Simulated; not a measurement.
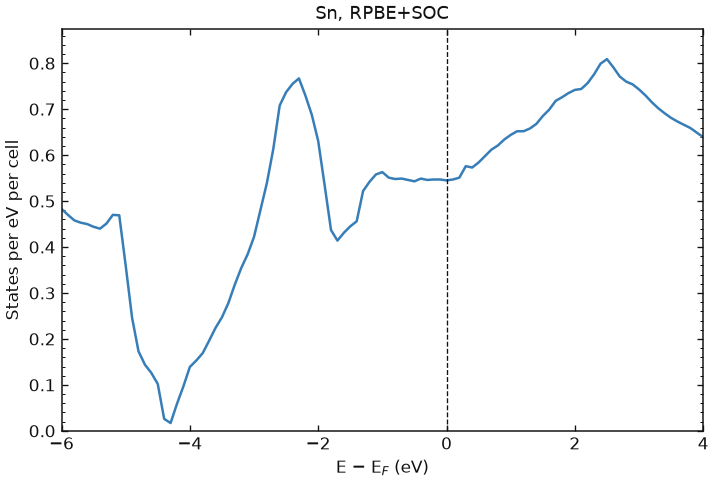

Density of states. Energies are counted from the Fermi level.

Structure: Sn, space group Immm, 1 atom in the primitive cell; a = 3.41 Å, b = 3.41 Å, c = 3.41 Å, α = 119.08°, β = 117.16°, γ = 93.29°.

RPBE, built-in PAW, spin-orbit coupling, no magnetisation, 11×11×11 k mesh in the self-consistent step, 420 eV cutoff, cold smearing of 0.05 eV.

Q: What is the density of states at the Fermi level?

A: It is a metal. The density of states at the Fermi level is about 0.55 per eV and cell (mean within 0.25 eV).

The density of states comes from the program's own step for it, whose mesh and broadening can differ from those of the self-consistent step. The PAW data sets were made with another functional. This isn't the form of Sn at room conditions, which is tetragonal (white tin).

Cost: the run behind this needed 54 s (wall time) on one thread of Arm Neoverse V1, with a peak memory of 0.59 GiB. The host was shared, so the time is rough. The program was a development build.
